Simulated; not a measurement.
## Electronic structure of Ti in real space

The calculation's input:

```
crystal:
  lattice:
    - [6.0280874511, 0.0, 0.0]
    - [-2.7322371782, 5.3733340041, 0.0]
    - [0.0, 0.0, 4.2078395021]
  atoms:
    - { symbol: Ti, position: [0.1593683801, 0.3406316199, 0.25] }
    - { symbol: Ti, position: [0.6593683801, 0.3406316199, 0.25] }
    - { symbol: Ti, position: [0.1593683801, 0.8406316199, 0.25] }
    - { symbol: Ti, position: [0.6593683801, 0.8406316199, 0.25] }
    - { symbol: Ti, position: [0.8406316199, 0.1593683801, 0.75] }
    - { symbol: Ti, position: [0.3406316199, 0.1593683801, 0.75] }
    - { symbol: Ti, position: [0.8406316199, 0.6593683801, 0.75] }
    - { symbol: Ti, position: [0.3406316199, 0.6593683801, 0.75] }
basis:
  ecutwfc: 420
kpoints:
  mp_grid: { grid: [7, 7, 8] }
hamiltonian:
  xc: lda
scf:
  occupations: { method: gaussian, width: 0.1 }
output:
  forces: true
  stress: true
  eigenvalues: true
  write_density: true
  write_potential: true
  elf: true
  volumetric_format: npy
```

Run with:

```sh
dft run input.yaml --threads 8 --pin off --max-ram 20480MiB --backend cpu --events-out ev --progress --plain --runs-dir out
```

Space group Cmcm; a structure from a database of computed crystals, not necessarily the ambient phase; changed on purpose from its base cell (band edges of the strained film's bulk); computed pressure about −6 GPa in this cell; computed without spin polarisation.

Level of theory: DFT LDA, scalar-relativistic, plane waves, PAW.

Core electrons are frozen (PAW), and the valence fields are smoothed inside the atomic spheres.

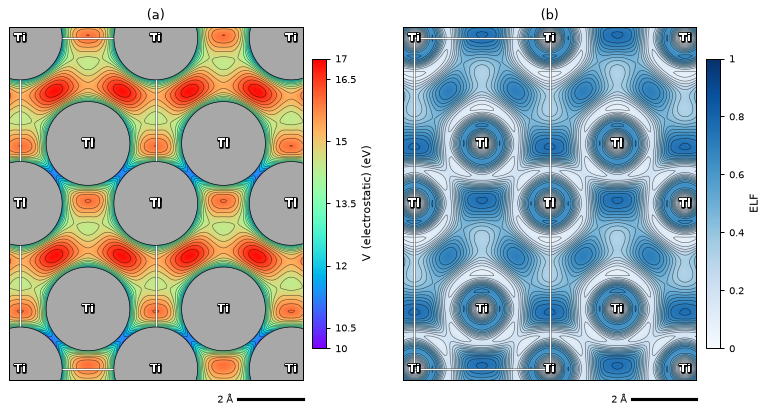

Figure 1. (a) electrostatic potential (local pseudopotential plus Hartree) felt by an electron; (b) electron localisation function on the (110) plane of the calculation cell. Grey discs cover the atomic cores in the potential map.

> What does the map show?

- The section cuts through Ti sites.
- Ti–Ti (2.81 Å): the ELF is about 0.20 at the midpoint: no localised pair shows between them.
- The ELF has a maximum of about 0.75 in the space between the atoms, on no atom or two-centre bond.
- The features right at Ti lie inside the PAW spheres, where the map follows smoothed inner orbitals and isn't to be read closely.
- Outside the cores the potential energy rises away from the atoms and is highest about 1.9 Å from the nearest atoms; its zero is arbitrary.

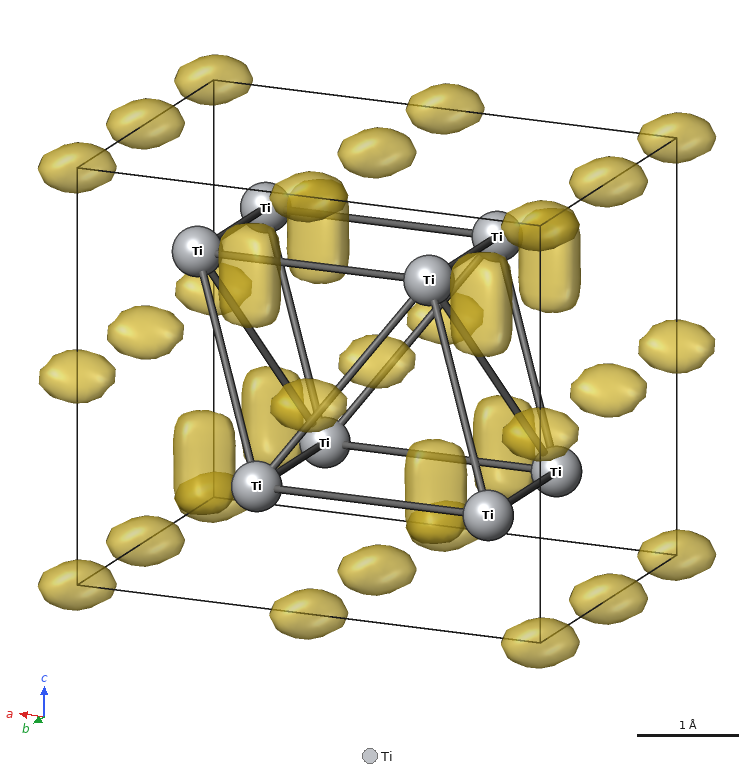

Figure 2. Isosurface of the ELF at 0.65 (yellow), seen at an oblique angle. Only the valence region is drawn (cores and ρ < 0.01 e/Å³ removed). Sticks mark near contacts.

> What do the ELF domains correspond to?

The surface consists of 16 pockets between the atoms, centred on no nucleus (multi-centre or interstitial), counted in one cell of 8 atoms. Any copies at cell faces, edges or corners count once. There are no localised bonds or lone pairs at this value.


Ti–Ti (2.72 Å): the ELF is about 0.15 at the midpoint (no shared electron pair shows on this line).

> Metal or insulator at this level of theory?

It has no gap at the Fermi level at this level of theory.

Timing: the LDA single point behind this (8 atoms in its input) took 7.8 s of wall time on 8 threads of Intel Xeon at 2.7 GHz, with a peak memory of 0.99 GiB. The host was shared, and the program was a development build.
